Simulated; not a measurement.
System: BaTiO3.

Input

```
crystal:
  lattice:
    - [3.9998, -0.059997, -0.059997]
    - [-0.059997, 3.9998, -0.059997]
    - [-0.06027, -0.06027, 4.018]
  atoms:
    - { symbol: Ba, position: [0.0, 0.0, 0.0] }
    - { symbol: Ti, position: [0.5, 0.5, 0.482] }
    - { symbol: O, position: [0.5, 0.5, 0.016] }
    - { symbol: O, position: [0.5, 0.0, 0.515] }
    - { symbol: O, position: [0.0, 0.5, 0.515] }
kpoints:
  mp_grid: { grid: [7, 7, 7] }
scf:
  occupations: { method: fermi_dirac, width: 0.08 }
hamiltonian:
  xc: pbesol
  pseudopotentials: { kind: paw }
output:
  forces: true
  stress: true
  eigenvalues: true
  efg: { contact_densities: true }
  write_density: true
  write_potential: true
  elf: true
  volumetric_format: npy
```

Run with:

```sh
dft run input.yaml --threads 2 --pin off --max-ram 8192MiB --backend cpu --events-out ev --progress --plain --runs-dir out
```

Below, planes, directions and counts refer to the conventional cell (a = 5.57 Å, b = 5.74 Å, c = 4.02 Å, α = 90.00°, β = 92.45°, γ = 90.00°).

Space group Cm; changed on purpose from its base cell (equal xy, yz and zx shear strains of -3 %, PAW files); not relaxed (largest force 0.4 eV/Å); computed pressure about −3 GPa in this cell; computed without spin polarisation.

The calculation used DFT, PBEsol, PAW with the program's default frozen-core files, scalar-relativistic.

Predict the valence pseudo-density and electron localisation function between the atoms.

Ti–O (1.87 Å): ρ at the midpoint is about 0.89 e/Å³; the ELF peaks at about 0.80 in the valence shell of O, 0.6 Å from its nucleus, and is about 0.25 at the midpoint (no shared electron pair shows on this line).
Ti–O (2.15 Å): ρ is about 0.43 e/Å³ halfway; the ELF peaks at about 0.85 in the valence shell of O, 0.6 Å from its nucleus, and is about 0.15 at the midpoint: no localised pair shows between them.

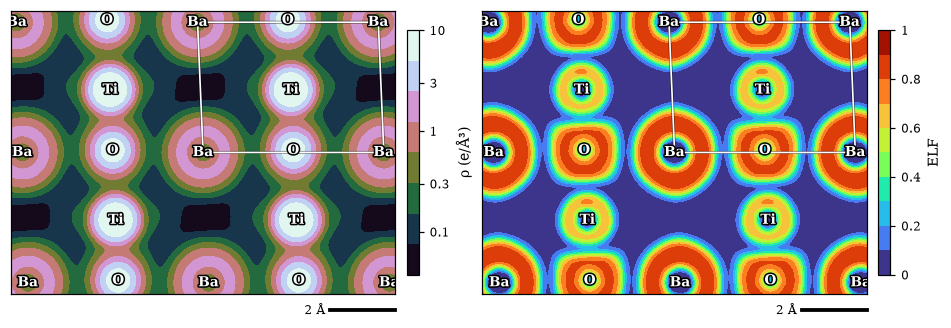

Computed valence pseudo-density and electron localisation function on the (010) plane of the conventional cell, in this order. 

Core electrons are frozen (PAW), and the valence fields are smoothed inside the atomic spheres.

The run behind this (5 atoms in its input) took 6.7 s on 2 threads of Intel Xeon 6975P-C (Granite Rapids), with a peak memory of 0.58 GiB. The host was shared, and the program was a development build.
